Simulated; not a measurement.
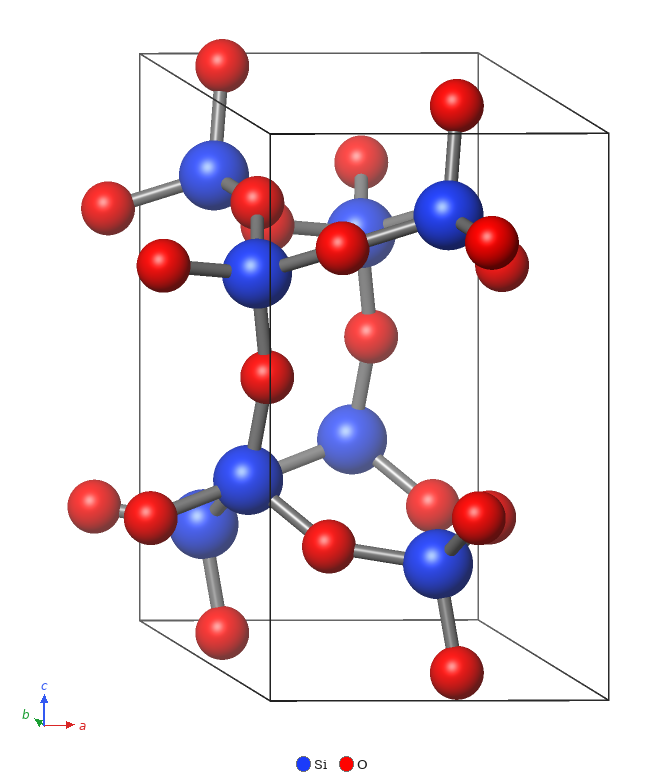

A ball-and-stick picture of a crystal structure, seen slightly off an axis. The wireframe shows the conventional unit cell. Some neighbours outside the box are added.

Cell parameters: a = 5.04 Å, b = 8.67 Å, c = 8.32 Å, α = 90.00°, β = 91.65°, γ = 90.00°.

The composition is SiO₂.

### To which lattice type does it belong?

Base-centred monoclinic.

### Describe the environment of the O atoms.

Two Si at about 1.6 Å.

### What lies around Si?

Each Si has four O in a tetrahedral arrangement at about 1.6 Å.

### What extended units do the bonds make?

The bonds build a three-dimensional framework.

Its origin is a structure listed in the Materials Project. Earlier steps of the study may have refined or changed the cell and positions. A calculation with the program used it as input.

At this level of theory the cell isn't at rest (compressed, at 4 GPa), so its distances can differ from those at equilibrium, the more so the softer the solid.

The PBE single point behind this (12 atoms in its input) took 2.1 s of wall time on 4 threads (processor not recorded). The program was a development build.
